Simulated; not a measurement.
The structure in question:

```xyz
2
Lattice="2.6990 0.0000 0.0000 0.0000 3.1560 0.0000 0.0000 0.0000 5.4493" Properties=species:S:1:pos:R:3 pbc="T T T"
Ga    0.0000    0.0000    2.7247
As    0.0000    0.0000    0.0000
```

**Interpret the file: composition, symmetry and coordination.**

Its composition is GaAs. The structure has Pmmm (No. 47) symmetry and a primitive orthorhombic lattice. Content of the cell: 1 Ga, 1 As (Z = 1). Numbers of contacts at bonding distance: Ga 4 and As 4.

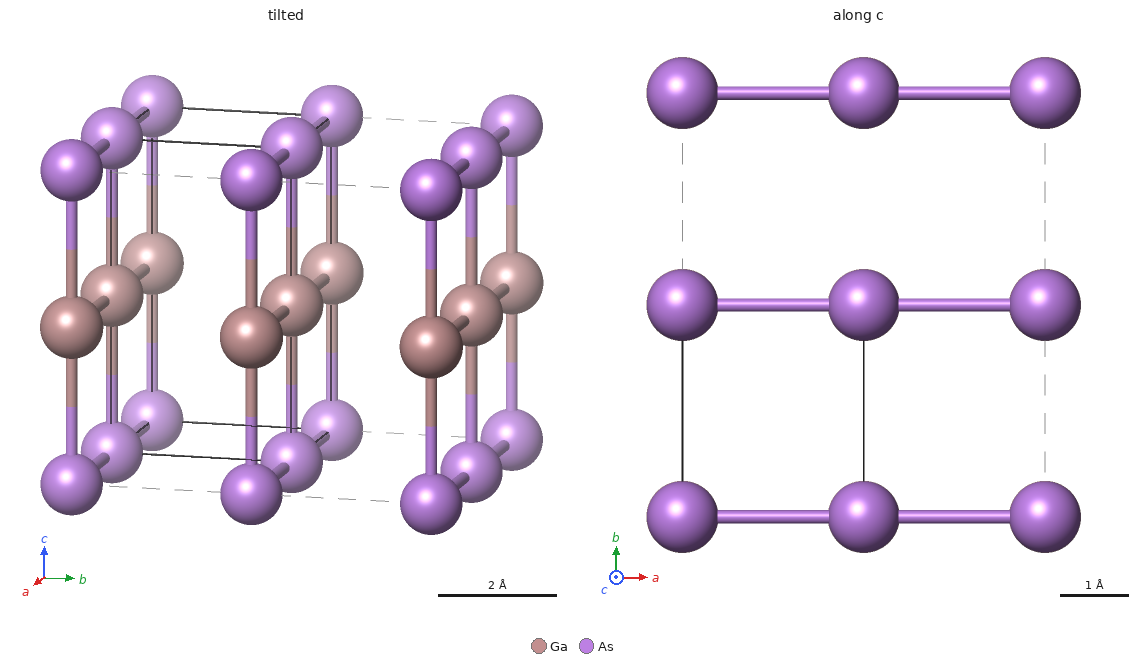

The image is a ball-and-stick drawing of a crystal, viewed slightly off an axis and along the c axis. The structure is repeated 2×2×1 times; solid lines mark one conventional unit cell.

The structure comes from a structure listed in the Materials Project. The cell was then strained or its atoms displaced on purpose. An electronic-structure calculation with the program was run on it.

At this level of theory the cell isn't at rest (stretched, at -5 GPa), so its distances can differ from those at equilibrium, the more so the softer the solid.

The PBE single point behind this (2 atoms in its input) took 19 s of wall time on one thread of AMD EPYC 9R45 (Zen 5), with a peak memory of 1.1 GiB. Command: `dft run input.yaml --threads 1 --pin off --max-ram 2560MiB --backend cpu --events-out ev --progress --plain --runs-dir out`. The host was shared with other jobs. The program was a development build.
